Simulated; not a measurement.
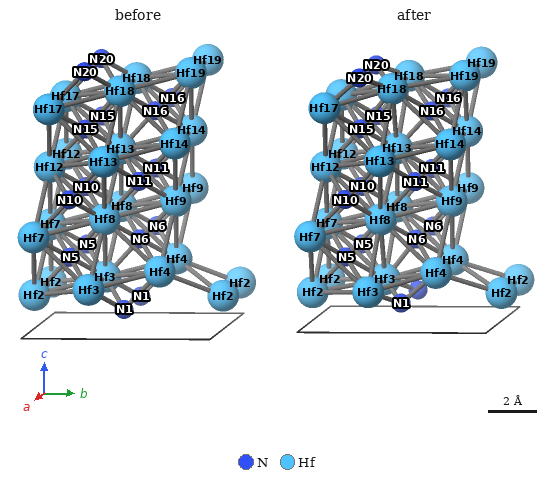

The structure of a slab of composition Hf₃N₂ (cut from the R-3m phase) before (left) and after (right) a relaxation, at one scale.

The picture is a ball-and-stick view of the 2 × 1 repeat of the cell, outlined in the plane, without the vacuum (origin shifted), seen slightly off an axis.

The slab is the (1 0 1) face of Hf3N2.

Method: DFT PBE, scalar-relativistic, plane waves, PAW. (plane-wave cutoff 420 eV; k-point mesh 11 × 5 × 1; occupations gaussian; smearing width 0.1 eV; no spin polarisation; dipole correction; atoms relaxed in a fixed cell; force threshold 0.02 eV/Å; at most 60 steps)

### Summarise the run.

Over 6 accepted moves (7 points after the start) the energy falls by 2.090 eV per cell of the calculation. Largest force component: 3.8 eV/Å at the start, 0.0088 eV/Å at the end. The line search rejected the trial step at point 2 of the run, counted from 0. The largest moves relative to the layer's centre, 0.28 Å, are those of N1 and N20. N1 goes at 11° to the normal (+c side). Largest moves by element: N 0.28 Å, Hf 0.18 Å. The cell doesn't change. Among the contacts that change: Hf17–N20 2.296 → 2.039 Å, Hf18–N20 2.266 → 2.059 Å, Hf14–Hf18 3.225 → 3.413 Å, Hf2–N5 2.296 → 2.140 Å. Bond angles that change, for instance: Hf3–N1–Hf3 90.8° → 103.2°, Hf3–N1–Hf4 90.0° → 98.9°, Hf3–N5–Hf3 90.8° → 84.1°.

Run time: the PBE relaxation behind this (20 atoms in its input) took 38 min (wall time) on 4 threads of Intel Xeon at 2.5 GHz (Skylake/Cascade Lake), with a peak memory of 4.4 GiB. The command was `dft run input.yaml --threads 4 --pin off --max-ram 9216MiB --backend cpu --events-out ev --progress --plain --runs-dir out`. The host was shared with other jobs. The program was a development build.
